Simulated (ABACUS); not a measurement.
## Geometry relaxation of HgTe (part 2 of 2)

Continued. System: HgTe (F-43m, 2 atoms in the cell). Method: Kohn-Sham DFT of a periodic cell, B86bPBE, SPMS ONCV 1.0 PBE, no spin polarisation (ABACUS 3.10.1); cutoff 1129.27 eV, 6×6×6 k-mesh, fermi-dirac of 0.05 eV. The structure derives from an entry of the Crystallography Open Database.

Geometry of the input (Å; fractional positions):
```
0.0000  3.2145  3.2145
3.2145  0.0000  3.2145
3.2145  3.2145  0.0000
Hg 0.0000  0.0000  0.0000
Te 0.7500  0.7500  0.7500
```

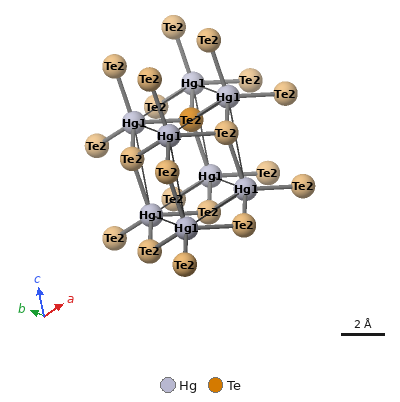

The geometry at step 2 of the log (ball-and-stick view of the cell of the calculation, seen slightly off an axis; neighbours outside the cell are drawn fainter; atoms are numbered from 1 in the order of the input).

### The program's output, continued
```
----------------------------------------------------------
     Energy           Rydberg                 eV
----------------------------------------------------------
 E_KohnSham     -525.9682317120      -7156.1649182673
 E_Harris       -528.0083391147      -7183.9220034757
 E_Fermi        0.5583863093         7.5972354912
----------------------------------------------------------

 PW ALGORITHM --------------- ION=   1  ELEC=   2--------------------------------

 Density error is 0.00885052848759
                          Error Threshold = 0.000134061005037
----------------------------------------------------------
     Energy           Rydberg                 eV
----------------------------------------------------------
 E_KohnSham     -525.9818473318      -7156.3501682781
 E_Harris       -525.0097596129      -7143.1242363452
 E_Fermi        0.5698233700         7.7528446858
----------------------------------------------------------

 PW ALGORITHM --------------- ION=   1  ELEC=   3--------------------------------

 Density error is 0.000270108210116
                          Error Threshold = 2.45848013544e-05
----------------------------------------------------------
     Energy           Rydberg                 eV
----------------------------------------------------------
 E_KohnSham     -525.9839132254      -7156.3782762032
 E_Harris       -526.1074312225      -7158.0588247692
 E_Fermi        0.5673185706         7.7187651408
----------------------------------------------------------

 PW ALGORITHM --------------- ION=   1  ELEC=   4--------------------------------

 Density error is 7.13497241866e-06
                          Error Threshold = 7.50300583656e-07
----------------------------------------------------------
     Energy           Rydberg                 eV
----------------------------------------------------------
 E_KohnSham     -525.9839557063      -7156.3788541853
 E_Harris       -525.9735013680      -7156.2366156158
 E_Fermi        0.5671891211         7.7170038900
----------------------------------------------------------

 PW ALGORITHM --------------- ION=   1  ELEC=   5--------------------------------

 Density error is 5.87379118404e-07
                          Error Threshold = 1.98193678296e-08
----------------------------------------------------------
     Energy           Rydberg                 eV
----------------------------------------------------------
 E_KohnSham     -525.9839577014      -7156.3788813305
 E_Harris       -525.9759655292      -7156.2701422485
 E_Fermi        0.5673489682         7.7191787222
----------------------------------------------------------

 PW ALGORITHM --------------- ION=   1  ELEC=   6--------------------------------

 Density error is 2.03373229479e-08
                          Error Threshold = 1.63160866223e-09
----------------------------------------------------------
     Energy           Rydberg                 eV
----------------------------------------------------------
 E_KohnSham     -525.9839578556      -7156.3788834278
 E_Harris       -525.9833870977      -7156.3711178687
 E_Fermi        0.5673885463         7.7197172093
----------------------------------------------------------

 PW ALGORITHM --------------- ION=   1  ELEC=   7--------------------------------

 Density error is 2.31211258369e-09
                          Error Threshold = 5.6492563744e-11
----------------------------------------------------------
     Energy           Rydberg                 eV
----------------------------------------------------------
 E_KohnSham     -525.9839578696      -7156.3788836188
 E_KS(sigma->0) -525.9839181962      -7156.3783438348
 E_Harris       -525.9835935334      -7156.3739265702
 E_band         -58.6271676091       -797.6635370845
 E_one_elec     -311.4299637040      -4237.2220343077
 E_Hartree      160.3684421114       2181.9245920988
 E_xc           -95.7551976172       -1302.8163007100
 E_Ewald        -279.1671593131      -3798.2640611317
 E_entropy(-TS) -0.0000793468        -0.0010795681
 E_descf        0.0000000000         0.0000000000
 E_exx          0.0000000000         0.0000000000
 E_Fermi        0.5674019619         7.7198997377
----------------------------------------------------------

 charge density convergence is achieved
 final etot is -7156.3788836 eV
 EFERMI = 7.7198997377 eV

 STATE ENERGY(eV) AND OCCUPATIONS    NSPIN == 1
 1/4 kpoint (Cartesian) = 0.0000 0.0000 0.0000 (6375 pws)
       1       -107.102     0.00925926
       2       -55.4008     0.00925926
       3       -55.4008     0.00925926
       4       -55.4008     0.00925926
       5       -28.8252     0.00925926
       6       -28.8252     0.00925926
       7       -28.8252     0.00925926
       8       -28.8213     0.00925926
       9       -28.8213     0.00925926
      10       -3.67298     0.00925926
      11       0.851821     0.00925926
      12       0.851821     0.00925926
      13       0.851821     0.00925926
      14        1.27227     0.00925926
      15        1.27227     0.00925926
      16        6.71911     0.00925926
      17        7.67971     0.00639599
      18        7.67971     0.00639599
      19        7.67971     0.00639599
      20        12.0923    9.73032e-41
      21        12.0923    9.73032e-41
      22        12.0923    9.73032e-41

 2/4 kpoint (Cartesian) = 0.024972 0.024972 0.024972 (6381 pws)
       1       -107.102      0.0740741
       2       -55.4008      0.0740741
       3       -55.4008      0.0740741
       4       -55.4008      0.0740741
       5       -28.8253      0.0740741
       6       -28.8252      0.0740741
       7       -28.8252      0.0740741
       8       -28.8213      0.0740741
       9       -28.8213      0.0740741
      10       -3.56521      0.0740741
      11       0.880736      0.0740741
      12       0.880736      0.0740741
      13       0.909451      0.0740741
      14        1.27061      0.0740741
      15        1.27061      0.0740741
      16        5.39604      0.0740741
      17        7.44769      0.0737553
      18        7.44769      0.0737553
      19        8.37460    1.52415e-07
      20        12.0439    2.04851e-39
      21        12.4162    1.19634e-42
      22        12.4162    1.19634e-42

 3/4 kpoint (Cartesian) = 0.049944 0.049944 0.049944 (6405 pws)
       1       -107.102      0.0740741
       2       -55.4009      0.0740741
       3       -55.4008      0.0740741
       4       -55.4008      0.0740741
       5       -28.8254      0.0740741
       6       -28.8251      0.0740741
       7       -28.8251      0.0740741
       8       -28.8213      0.0740741
       9       -28.8213      0.0740741
      10       -3.33593      0.0740741
      11       0.931196      0.0740741
      12       0.931196      0.0740741
      13        1.16592      0.0740741
      14        1.27821      0.0740741
      15        1.27821      0.0740741
      16        3.72139      0.0740741
      17        7.05018      0.0740740
      18        7.05018      0.0740740
      19        8.45596    2.99450e-08
      20        12.7844    7.58146e-46
      21        12.7844    7.58146e-46
      22        13.3339    1.27945e-50

 4/4 kpoint (Cartesian) = 0.074917 0.074917 0.074917 (6394 pws)
       1       -107.102      0.0370370
       2       -55.4009      0.0370370
       3       -55.4008      0.0370370
       4       -55.4008      0.0370370
       5       -28.8254      0.0370370
       6       -28.8251      0.0370370
       7       -28.8251      0.0370370
       8       -28.8213      0.0370370
       9       -28.8213      0.0370370
      10       -3.21390      0.0370370
      11       0.951083      0.0370370
      12       0.951083      0.0370370
      13        1.28928      0.0370370
      14        1.28928      0.0370370
      15        1.51727      0.0370370
      16        2.79655      0.0370370
      17        6.87324      0.0370370
      18        6.87324      0.0370370
      19        8.37684    7.28607e-08
      20        12.8250    1.68416e-46
      21        12.8250    1.68416e-46
      22        14.4567    1.13107e-60

------------------------------------------------------------------------------------------
 TOTAL-FORCE (eV/Angstrom)
------------------------------------------------------------------------------------------
                       Hg1         0.0000000000         0.0000000000         0.0000000000
                       Te1         0.0000000000         0.0000000000         0.0000000000
------------------------------------------------------------------------------------------

----------------------------------------------------------------
 TOTAL-STRESS (KBAR)
----------------------------------------------------------------
         0.1811198315         0.0000000000        -0.0000000000
         0.0000000000         0.1811198315        -0.0000000000
         0.0000000000        -0.0000000000         0.1811198315
----------------------------------------------------------------
 TOTAL-PRESSURE: 0.181120 KBAR

 --------------------------------------------
 !FINAL_ETOT_IS -7156.3788836188286950 eV
 --------------------------------------------
```

### Standard output
```
ABACUS v3.10.1

               Atomic-orbital Based Ab-initio Computation at UStc

 dft_functional readin is: GGA_X_B86_MGC+GGA_C_PBE
 dft_functional in pseudopot file is: PBE
 Please make sure this is what you need
 dft_functional readin is: GGA_X_B86_MGC+GGA_C_PBE
 dft_functional in pseudopot file is: PBE
 Please make sure this is what you need

%%%%%%%%%%%%%%%%%%%%%%%%%%%%%%%%%%%%%%%%%%%%%%%%%%%%%%%%%%%%%%%%%%%%%%%%%%%%%%%%%%%%%%%%%%%%%%%%%%%%%%%%%
 Warning: the number of valence electrons in pseudopotential > 12 for Hg: [Xe] 4f14 5d10 6s2
 Warning: the number of valence electrons in pseudopotential > 6 for Te: [Kr] 4d10 5s2 5p4
 Pseudopotentials with additional electrons can yield (more) accurate outcomes, but may be less efficient.
 If you're confident that your chosen pseudopotential is appropriate, you can safely ignore this warning.
%%%%%%%%%%%%%%%%%%%%%%%%%%%%%%%%%%%%%%%%%%%%%%%%%%%%%%%%%%%%%%%%%%%%%%%%%%%%%%%%%%%%%%%%%%%%%%%%%%%%%%%%%

 UNIFORM GRID DIM        : 54 * 54 * 54
 UNIFORM GRID DIM(BIG)   : 54 * 54 * 54
func,idGGA_X_B86_MGC 105
func,idGGA_C_PBE 130
 ---------------------------------------------------------
 Self-consistent calculations for electrons
 ---------------------------------------------------------
 SPIN    KPOINTS         PROCESSORS  THREADS
 1       16              4           4
 ---------------------------------------------------------
 Use plane wave basis
 ---------------------------------------------------------
 ELEMENT NATOM       XC
 Hg      1
 Te      1
 ---------------------------------------------------------
 Initial plane wave basis and FFT box
 ---------------------------------------------------------
 -------------------------------------------
 SELF-CONSISTENT :
 -------------------------------------------
 START CHARGE      : atomic
 ITER       ETOT/eV          EDIFF/eV         DRHO
 DA1     -7.15616492e+03   0.00000000e+00   4.8262e-02
 DA2     -7.15635017e+03  -1.85250011e-01   8.8505e-03
 DA3     -7.15637828e+03  -2.81079251e-02   2.7011e-04
 DA4     -7.15637885e+03  -5.77982163e-04   7.1350e-06
 DA5     -7.15637888e+03  -2.71451717e-05   5.8738e-07
 DA6     -7.15637888e+03  -2.09730947e-06   2.0337e-08
 DA7     -7.15637888e+03  -1.91012947e-07   2.3121e-09
----------------------------------------------------------------
 TOTAL-STRESS (KBAR)
----------------------------------------------------------------
         0.1811198315         0.0000000000        -0.0000000000
         0.0000000000         0.1811198315        -0.0000000000
         0.0000000000        -0.0000000000         0.1811198315
----------------------------------------------------------------
 TOTAL-PRESSURE: 0.181120 KBAR
```

### Trajectory as extended XYZ (Å, eV, eV/Å), 4 frames, from step=0 to step=3
```
2
Lattice="0.0000 3.2145 3.2145 3.2145 0.0000 3.2145 3.2145 3.2145 0.0000" Properties=species:S:1:pos:R:3:forces:R:3 step=0 energy=-7156.26794 pressure_GPa=5.03
Hg    0.0000    0.0000    0.0000    0.0000   0.0000   0.0000
Te    4.8217    4.8217    4.8217    0.0000   0.0000   0.0000
2
Lattice="0.0000 3.3867 3.3867 3.3867 0.0000 3.3867 3.3867 3.3867 0.0000" Properties=species:S:1:pos:R:3:forces:R:3 step=1 energy=-7156.36482 pressure_GPa=-1.30
Hg    0.0000    0.0000    0.0000    0.0000   0.0000   0.0000
Te    5.0800    5.0800    5.0800    0.0000   0.0000   0.0000
2
Lattice="0.0000 3.3459 3.3459 3.3459 0.0000 3.3459 3.3459 3.3459 0.0000" Properties=species:S:1:pos:R:3:forces:R:3 step=2 energy=-7156.37847 pressure_GPa=-0.24
Hg    0.0000    0.0000    0.0000    0.0000   0.0000   0.0000
Te    5.0189    5.0189    5.0189    0.0000   0.0000   0.0000
2
Lattice="0.0000 3.3370 3.3370 3.3370 0.0000 3.3370 3.3370 3.3370 0.0000" Properties=species:S:1:pos:R:3:forces:R:3 step=3 energy=-7156.37888 pressure_GPa=0.02
Hg    0.0000    0.0000    0.0000    0.0000   0.0000   0.0000
Te    5.0056    5.0056    5.0056    0.0000   0.0000   0.0000
```

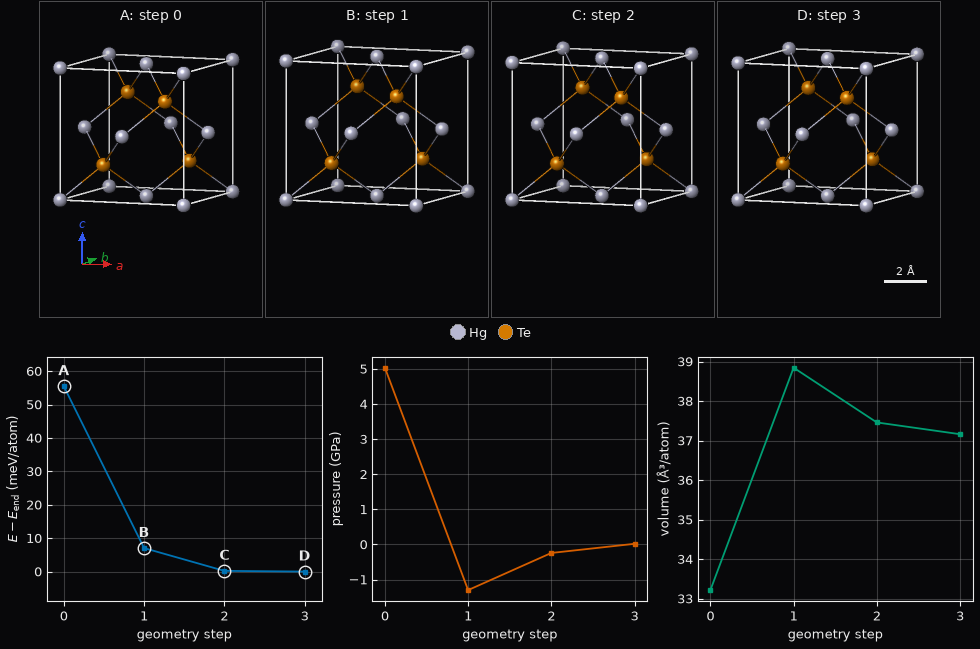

Frames of the relaxation (ball-and-stick view of the cell 4 times as large as that of the calculation, set on its symmetry axes, seen slightly off an axis) above the curves, on which the letters mark them (steps are counted from 0).

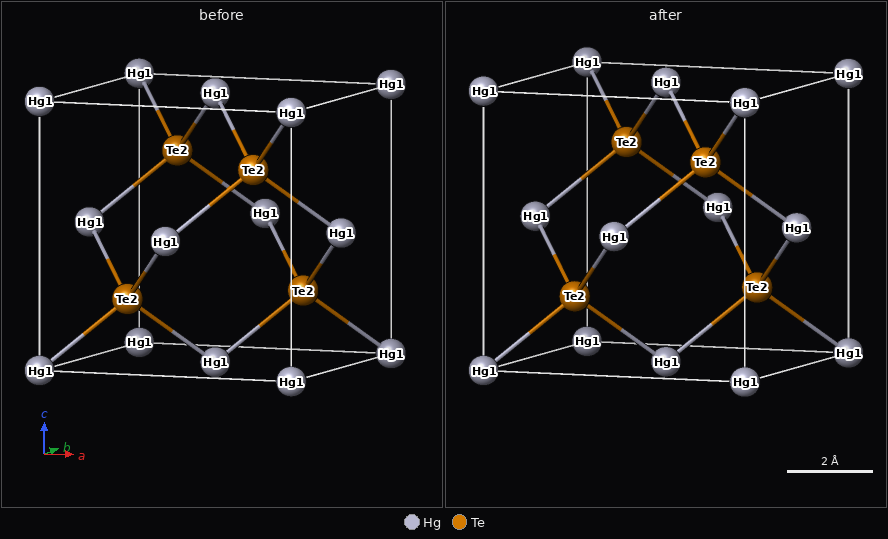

Before (left) and after (right) the relaxation, at one scale (ball-and-stick view of the cell 4 times as large as that of the calculation, set on its symmetry axes, seen slightly off an axis). Over 3 geometry steps the energy falls by 55.5 meV per atom. All forces vanish by symmetry, so only the cell relaxes. The pressure goes from 5.03 to 0.02 GPa. No atom moves by more than 0.005 Å relative to the cell. Cell: a = b = c 6.429 → 6.674 Å (+3.8 %). Volume +11.9 %. Among the contacts that change: Hg1–Te2 2.784 → 2.890 Å. The space group stays F-43m (No. 216). (Atoms are counted from 1 in the order of the input.)

### Summary

| quantity | value |
| --- | --- |
| outcome | converged |
| space group (tolerance 0.01 Å) | F-43m (216) |
| electrons treated | 36 |
| free energy | −7156.3789 eV |
| Fermi energy | 7.720 eV |
| gap on the k-point mesh | none (metallic) |
| pressure | 0.02 GPa |
| final volume | 74.32 Å³ |
| largest force (length of the vector) at the end | under 0.001 eV/Å |
| final cell | a = 4.719 Å, b = 4.719 Å, c = 4.719 Å, α = 60.00°, β = 60.00°, γ = 60.00° |

### Remarks

Spin–orbit coupling is left out, which matters for Hg.

Hardware: 4 MPI ranks of Intel Xeon 6975P-C (Granite Rapids). The host was shared with other jobs.
